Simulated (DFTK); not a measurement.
NbTe₂

```xyz
3
Lattice="3.7205 0.0000 0.0000 -1.8602 3.2220 0.0000 0.0000 0.0000 7.1483" Properties=species:S:1:pos:R:3 pbc="T T T"
Te    0.0000    2.1480    1.8183
Te    1.8603    1.0740    5.3300
Nb    0.0000    0.0000    0.0000
```

Space group P-3m1; a cell that goes back to a database of computed crystals (as listed there, or changed since), not necessarily the ambient phase.

Computed with Kohn-Sham DFT of a periodic cell, PBE, dojo.nc.sr.PBE.v0_4_1.standard.upf in DFTK 0.8.2.

> Predict the valence pseudo-density between the atoms.

Nb–Te (2.81 Å): ρ is about 0.38 e/Å³ halfway.

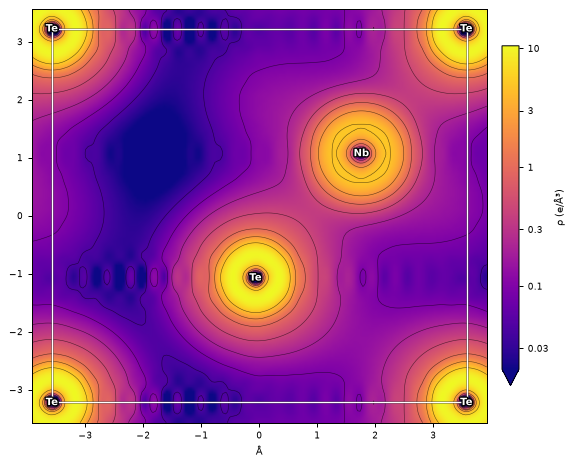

Computed valence pseudo-density on the (110) plane of the conventional cell. 

The density is the valence pseudo-density of a pseudopotential calculation; it isn't the true density close to the nuclei.

A run of the PBE single point behind this (3 atoms in its input) took 10 min of wall time on one thread of Intel Xeon Platinum 8259CL (Skylake/Cascade Lake). Launch command: `julia --threads=1 run.jl`. The host was shared, so the time is rough.
